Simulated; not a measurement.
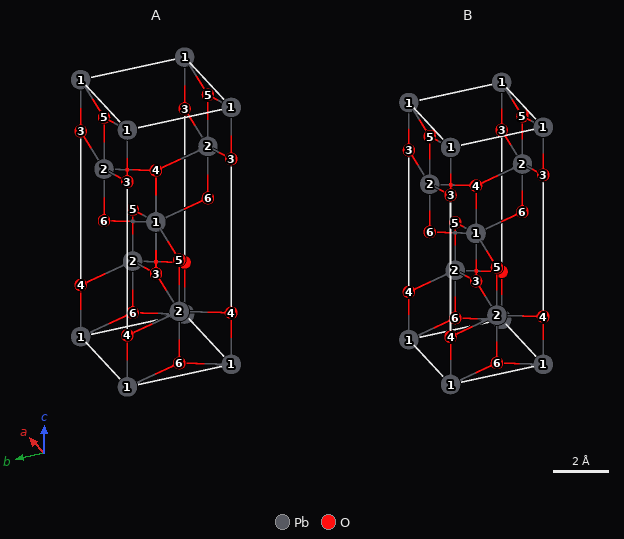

Two geometries of crystalline PbO$_{2}$ (a generated structure, set up in I4_1/amd) (coarse preliminary run), drawn at one scale. One is the start of a relaxation, the other its converged end. The picture is a ball-and-stick view of the conventional cell (2 times the calculation's cell), seen from a free direction. Lengths and directions refer to the drawn axes.

Computed with DFT LDA, scalar-relativistic, plane waves, PAW. (plane-wave cutoff 420 eV; k-point mesh 8 × 8 × 8; occupations gaussian; smearing width 0.1 eV; no spin polarisation; cell and atoms relaxed; force threshold 0.05 eV/Å; at most 60 steps)

Question: Which geometry has the lower energy?

Answer: Structure A is the relaxed one. Case: Zr → Pb on all its sites, cell and atoms relaxed. The largest moves relative to the cell, 0.005 Å, are those of O3, O4, O5 and O6. O3 goes along +c. Pb stays in place. Cell: a = b 3.728 → 4.176 Å (+12.0 %), c 9.932 → 10.763 Å (+8.4 %). Volume +36.0 %. Near-neighbour distances that change, for instance: Pb1–O5 1.925 → 2.154 Å, Pb1–O3 2.000 → 2.162 Å. The space group stays I4_1/amd (No. 141). The energy falls by 833 meV per atom in 6 accepted moves (8 points after the start). Largest force component: 1.5 eV/Å at the start, 0.018 eV/Å at the end. The pressure goes from 87.61 to 0.19 GPa. At 2 points the geometry stayed and the basis and grid were re-selected for the new cell (energy shift of 68.6 meV per atom at most each time).

Cost: the LDA cell relaxation behind this (6 atoms in its input) took 29 s (wall time) on 2 threads of virtual AMD Turin (Zen 5), with a peak memory of 0.5 GiB. The command was `dft run input.yaml --threads 2 --pin off --max-ram 5120MiB --backend cpu --events-out ev --progress --plain --runs-dir out`. The host was shared, and the program was a development build.
